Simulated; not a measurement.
## Field-gradient calculation of Pb

Pb (R-3m, 2 atoms in the cell), computed with DFT, LDA, all-electron PAW with datasets made for the crystal, scalar-relativistic, no spin polarisation.

The structure derives from a Materials Project entry. It belongs to a series of runs on one base structure; here: equal xy, yz and zx shear strains of -2 %, crystal datasets. Figures and captions count atoms from 1; the log counts them from 0 in places.

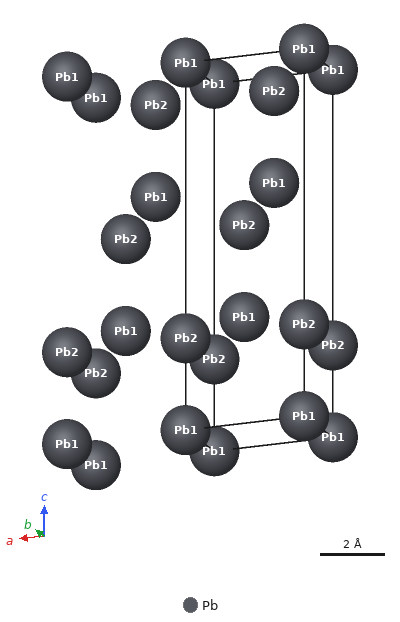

Fig. 1: The structure (spheres-only view of the cell 3 times as large as that of the calculation, set on its symmetry axes, repeated 2 × 1 × 1, seen at an oblique angle; atoms are numbered from 1 in the order of the input).

Results in brief

```csv
quantity,value
outcome,converged
space group (tolerance 0.01 Å),R-3m (166)
electrons in bands,28
free energy,−1135524.8912 eV
Fermi energy,10.265 eV
pressure,−0.67 GPa
field gradient V_zz (10²¹ V/m²),"Pb −5.39, Pb −5.39"
largest force (length of the vector),0.240 eV/Å
hardware,"1 thread of Intel Xeon (Sapphire Rapids), 64 GiB of memory available, shared host"
wall time,7.1 s
peak memory,0.46 GiB
```

Notes

Warnings of the run: the field gradients leave out spin–orbit coupling. Spin–orbit coupling is left out, which matters for Pb.

Input file
```yaml
crystal:
  lattice:
    - [-0.0687800011, 3.4046100549, 3.4046100549]
    - [3.4046100549, -0.0687800011, 3.4046100549]
    - [3.4046100549, 3.4046100549, -0.0687800011]
  atoms:
    - { symbol: Pb, position: [0.0, 0.0, 0.0] }
    - { symbol: Pb, position: [0.25, 0.25, 0.25] }
kpoints:
  mp_grid: { grid: [8, 8, 8] }
scf:
  occupations: { method: fermi_dirac, width: 0.05 }
hamiltonian:
  xc: lda
  pseudopotentials: { kind: all_electron, datasets: crystal }
output:
  forces: true
  stress: true
  eigenvalues: true
  efg: { contact_densities: true }
```

Command:
```bash
dft run input.yaml --threads 1 --pin off --max-ram 3072MiB --backend cpu --events-out ev --progress --plain --runs-dir out
```

Output
```
hamiltonian.pseudopotentials.datasets: crystal makes datasets for this crystal and solves the spheres of its atoms anew in each pass: cutoff 240.0 eV, the density's 960.0 eV; recipe a96e15594fe7.33, for an error of 0.50 meV an atom under PBE, 1.0 meV for the cell; an energy difference from a run of another recipe may be off by several times the error for the cell, under r2SCAN by more, where some 0.1 meV an atom stays at smaller errors; Pb in spheres of 1.376 Å, 14 of its electrons in bands
band count auto-derived: 19 (N_el = 28.0; filled up to band 14; 18 by the electrons, moments and atoms)
Pb: output.efg is read without spin–orbit coupling, which moves field gradients at and beside such atoms by some per cent and up to a factor of two; PAW files take it under magnetization.noncollinear and magnetization.spin_orbit
Engine: dft, x86_64-unknown-linux-gnu
Pseudopotentials: kind: all_electron
Pseudopotential: Pb, paw, valence charge 14, recommended cutoff 240 eV (normal), crystal/all_electron/lda/scalar/gaussian/Pb, Koelling and Harmon's equation, gaussian nucleus
Functional definition: SPW92
  exchange = slater_x
  correlation = pw_c
Crystal: 2 atoms, lattice volume = 81.320 Å³
Basis set: ecut = 240 eV, 687 PW (Γ)
Bands: 19, of which v1, the nominal top of the filled ones, is band 14 counted from 1 (13 counted from 0)
Symmetry: 12 space group operations
Space group: R-3m (ITA 166), of the structure as read, at distance tolerance 4.3e-5 Å
k-points: 65 of 512
Non-local potential: Pb, projectors of the file, l = 0: 1, l = 1: 1, l = 2: 2
PAW form: soft (Blöchl's): semilocal exchange-correlation on the pseudo side does not see the compensation charge
PAW one-centre angular grid: Pb, 590 points (default); XC on its mesh's 1809 points in the sphere
Initial density: superposition of atomic densities (neutral atoms: chi_scale 0, normalization atom)
Initial wavefunctions: pseudopotential atomic-orbital guess
Functional: x = slater, c = lda
iter 1 solved again at ethr=1.03e-3 eV; its pass at ethr=1.00e-1 eV (dr2=2.89e-1 eV) is discarded
SCF iter   1: F=—  HF=-1135525.011186 eV  |F-HF|=—  |Δ(HF+E_count)|=         —  Δρ=1.76e-2  dr2=2.73e-1  ethr=1.03e-3  ⟨swp⟩=4.7  Hψ=7045  notcnv=0
preconditioner: auto → none  [insulator: Δε(μ)=0.282 eV  Ē_g=17.273 eV  σ=0.050 eV  W_gap=0.57  n_scr=14 (ndim 8)  ℏωp=21.8 eV  f_vac=0.027  D(μ)=0.52/eV (n_scr^D=0)  ε∞_Penn≈2.6]
SCF iter   2: F=—  HF=-1135524.909829 eV  |F-HF|=—  |Δ(HF+E_count)|=   1.01e-1  Δρ=7.15e-3  dr2=4.49e-2  ethr=9.74e-4  ⟨swp⟩=2.0  Hψ=2472  notcnv=0
iter 3 solved again at ethr=1.94e-6 eV; its pass at ethr=1.60e-4 eV (dr2=5.43e-4 eV) is discarded
SCF iter   3: F=—  HF=-1135524.891572 eV  |F-HF|=—  |Δ(HF+E_count)|=   1.83e-2  Δρ=8.64e-4  dr2=5.56e-4  ethr=1.94e-6  ⟨swp⟩=2.7  Hψ=6499  notcnv=0
SCF iter   4: F=—  HF=-1135524.891270 eV  |F-HF|=—  |Δ(HF+E_count)|=   3.02e-4  Δρ=4.45e-4  dr2=2.12e-4  ethr=1.94e-6  ⟨swp⟩=3.0  Hψ=3074  notcnv=0
SCF iter   5: F=—  HF=-1135524.891180 eV  |F-HF|=—  |Δ(HF+E_count)|=   9.06e-5  Δρ=1.40e-4  dr2=1.84e-5  ethr=7.58e-7  ⟨swp⟩=3.0  Hψ=2497  notcnv=0
SCF iter   6: F=—  HF=-1135524.891172 eV  |F-HF|=—  |Δ(HF+E_count)|=   8.18e-6  Δρ=7.47e-5  dr2=4.98e-6  ethr=6.58e-8  ⟨swp⟩=2.0  Hψ=2167  notcnv=0
SCF iter   7: F=—  HF=-1135524.891169 eV  |F-HF|=—  |Δ(HF+E_count)|=   2.56e-6  Δρ=2.01e-5  dr2=3.48e-7  ethr=1.78e-8  ⟨swp⟩=3.0  Hψ=2256  notcnv=0
SCF iter   8: F=-1135524.891169 eV  HF=-1135524.891169 eV  |F-HF|=4.19e-9  |Δ(HF+E_count)|=   1.38e-7  Δρ=1.75e-6  dr2=2.82e-9  ethr=1.24e-9  ⟨swp⟩=3.0  Hψ=2690  notcnv=0
SCF 1 converged in 8 iterations: F = -1135524.891170 eV  dr2 = 2.82e-9
  Residual-converged pass: ⟨swp⟩=3.0  Hψ=2767  notcnv=0  max |occ|·‖R‖ = 5.2e-6 eV (tolerance 5.3e-6 eV)  dr2=1.99e-9  dr2_onsite=3.24e-9  max |Δocc| = 4.9e-11
  greatest PAW one-centre occupation: 0.974 electrons in one spin orbital (limit 2), on the Pb atom at site 0 (counted from 0), in its partial waves of l = 2
```

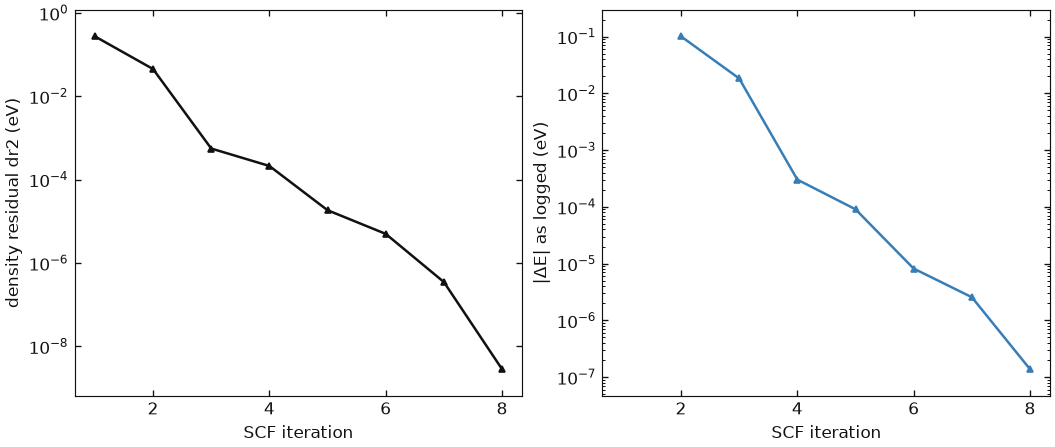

Fig. 2: Convergence of the self-consistent field: density residual dr2 and size of the energy change against the SCF iteration. The residual falls at every step.

```
SCF converged after 8 iterations
Free energy (F): -1135524.891170 eV
Harris-Foulkes:  -1135524.891170 eV  (|F-HF|=4.19e-9)
Internal energy: -1135524.886927 eV  (E = F + TS)
E sigma→0 (E₀):  -1135524.889049 eV
Entropy (-TS):   -0.004243 eV (-2.121 meV/atom)
Past the cutoff: the bands carry plane waves up to 1.75 times it, of which those up to 1.5 times it add -0.000749 eV an atom, each by itself; the spheres take 0.001377 eV an atom off the energy for waves past 1.75 times it
By the cutoff:   a pressure is off by up to 0.011 GPa (1.2 times the spheres' own share and the shells' term, over an atom's volume, and 0.004 GPa: a bound that held against runs at twice the plane waves)
Past the cutoffs: a stress includes 0.0020 GPa for waves and charges beyond them, in addition to the slope of what the spheres take
In the spheres:  the bands' charges fall short by 1.7e-6 e at most (sound up to 1e-3)
Fermi energy:    10.265269 eV
--- Per-component energies (eV) ---
  E_band       = -90.540162
  E_kinetic    = 285.443093
  E_local      = -2479.117372  (includes V_loc(G=0)·N_el)
  E_nonlocal   = 750.541184
  E_hartree    = 1112.131143
  E_xc         = -149.457436
  E_vxc        = -178.013764  (∫ρ·V_xc dr)
  E_paw        = -1138988.522603  (= ΣΔE_a)
  E_vpaw       = -6847.903182  (= ΣTr[D̂ρ^β])
  E_ewald      = -2210.150401
  E_smearing   = -0.004243  (= −TS)
  E_closure    = 6154.245464  (closes the sum)
  Σ components = -1135524.891170   (vs F -1135524.891170, Δ=0.00e0)
  The terms above E_closure are by the made datasets' own strengths, without shells solved beside the bands.
--- Forces (eV/Å), atoms counted from 1 ---
  atom   1  Pb    -0.13838485    -0.13838485    -0.13838485
  atom   2  Pb     0.13838485     0.13838485     0.13838485
  max |Σ_I F_I| component: 2.78e-17 eV/Å
--- Stress (GPa, compression-positive) ---
       -0.674291       0.714011       0.714011
        0.714011      -0.674291       0.714011
        0.714011       0.714011      -0.674291
  P = ⅓ Tr σ = -0.6743 GPa (-6.743 kbar)
--- PAW observables at the nuclei: V_zz in 10²¹ V/m², potentials from the cell's mean, atoms counted from 1 ---
  atom   1  Pb V_zz =    -5.391028   η = 0.0000   by run symmetry: allowed
            electrostatic potential = -17470.103524 V   contact ρ = 16457095.125090 e/Å³
  atom   2  Pb V_zz =    -5.391028   η = 0.0000   by run symmetry: allowed
            electrostatic potential = -17470.103524 V   contact ρ = 16457095.125090 e/Å³
--- Band table (eV; the first three rows and the last of 65) ---
  k-point 0: bands = ["-6.9469", "-6.8683", "-6.8683", "-6.8148", "-6.8148", "-6.3988", "-6.3988", "-6.3521", "-6.3521", "-6.3396", "-0.9660", "6.1951", "10.6205", "10.6205", "10.6306", "12.5128", "12.5128"]
  k-point 1: bands = ["-6.9557", "-6.8865", "-6.8670", "-6.7965", "-6.7927", "-6.4143", "-6.4066", "-6.3858", "-6.3380", "-6.3115", "-0.8359", "5.7266", "10.2756", "10.3672", "10.4043", "12.8329", "12.8868"]
  k-point 2: bands = ["-6.9694", "-6.9079", "-6.8620", "-6.7638", "-6.7619", "-6.4334", "-6.4253", "-6.4217", "-6.3202", "-6.2885", "-0.4675", "4.6779", "9.7270", "9.9430", "9.9656", "13.3450", "13.5989"]
  k-point 64: bands = ["-6.9251", "-6.9251", "-6.9112", "-6.7107", "-6.7107", "-6.4734", "-6.4734", "-6.4223", "-6.3021", "-6.3021", "0.5398", "2.9297", "9.1204", "9.3677", "9.3677", "13.6791", "13.6791"]
```

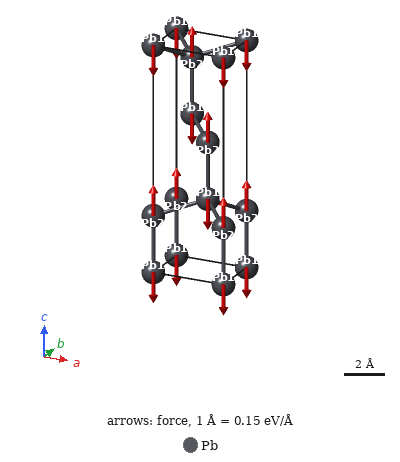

Fig. 3: Forces on the atoms as red arrows (ball-and-stick view of the cell 3 times as large as that of the calculation, set on its symmetry axes, seen slightly off an axis; atoms are numbered from 1 in the order of the input). The largest act on Pb1, Pb2 (0.24 eV/Å). The geometry is not a stationary point of this energy.
